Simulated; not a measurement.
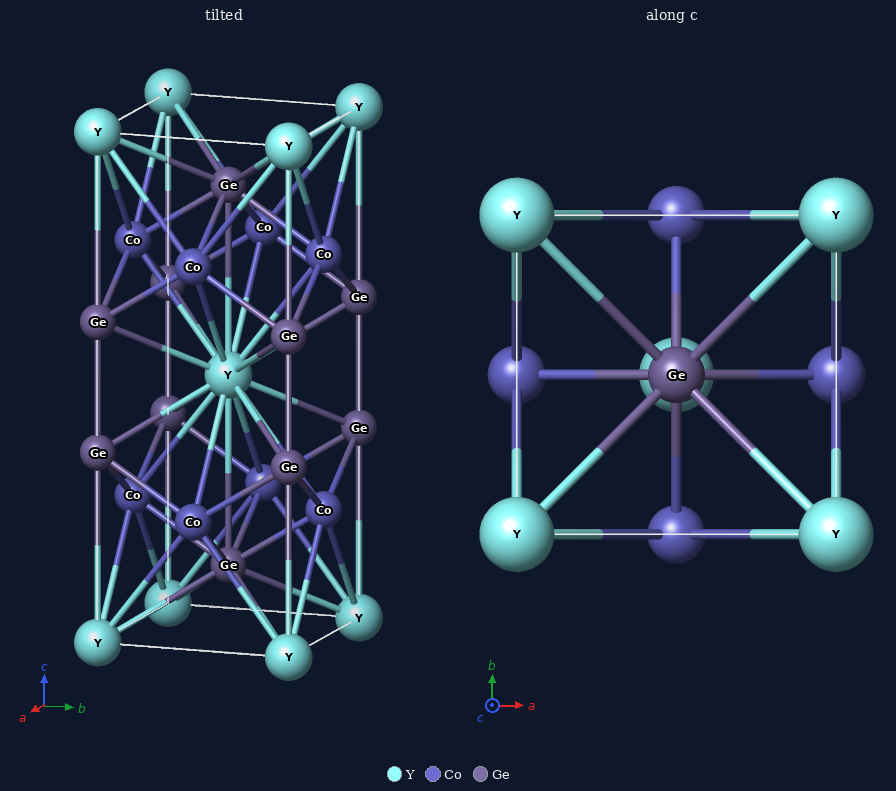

Figure: ball-and-stick view slightly off an axis and along the c axis. The wireframe shows the conventional unit cell. Cell: a = 3.96 Å, b = 3.96 Å, c = 10.15 Å, α = 90.00°, β = 90.00°, γ = 90.00°.

It derives from a structure listed in the Materials Project. Earlier steps of the study may have refined or changed the cell and positions. A calculation with the program used it as input.

### State composition, symmetry and coordination.

The solid is YCo₂Ge₂. The structure has I4/mmm (No. 139) symmetry and a body-centred tetragonal lattice. The structure is of the kind named ThCr₂Si₂ type. In the cell are 2 Y, 4 Co, 4 Ge, which makes 2 formula units. The neighbours of Y are ten Ge and eight Co (about 3.1 to 3.8 Å to Ge, 3.2 Å to Co). Each Ge atom is coordinated by five Y, four Co and one Ge (about 3.1 to 3.8 Å to Y, 2.3 Å to Co, 2.6 Å to Ge). The bonds build a three-dimensional framework.

Setup: DFT PBE, scalar-relativistic, plane waves, PAW; a kinetic-energy cutoff of 420 eV, k-points about 0.19 Å⁻¹ apart, Gaussian smearing of 0.1 eV, no spin polarisation (a spin-restricted run, not always the ground state).

### Classify it as metallic or gapped, with the value.

No gap: in this calculation bands cross the Fermi level.

### How charged are the atoms, by the Bader scheme?

Y +1.63 e; Co -0.30 e; Ge -0.52 e.

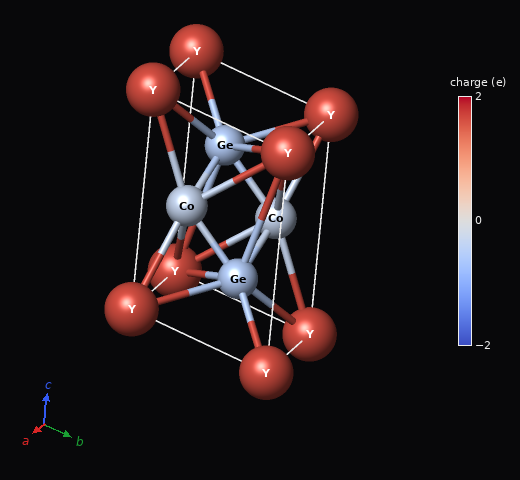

The atoms coloured by those charges. The run's cell of 5 atoms is drawn in a reduced setting, so axes and origin can differ from the first picture.

### Is this the optimised geometry for these settings?

Yes. All forces vanish to within 0.01 eV/Å. The pressure is 0.0 GPa, close to zero.

The PBE single point behind this (5 atoms in its input) took 4 min on one thread of Intel Xeon Platinum 8488C (Sapphire Rapids). Command: `dft run input.yaml --threads 1 --pin off --max-ram 2560MiB --backend cpu --events-out ev --progress --plain --runs-dir out`. The host was shared, and the program was a development build.
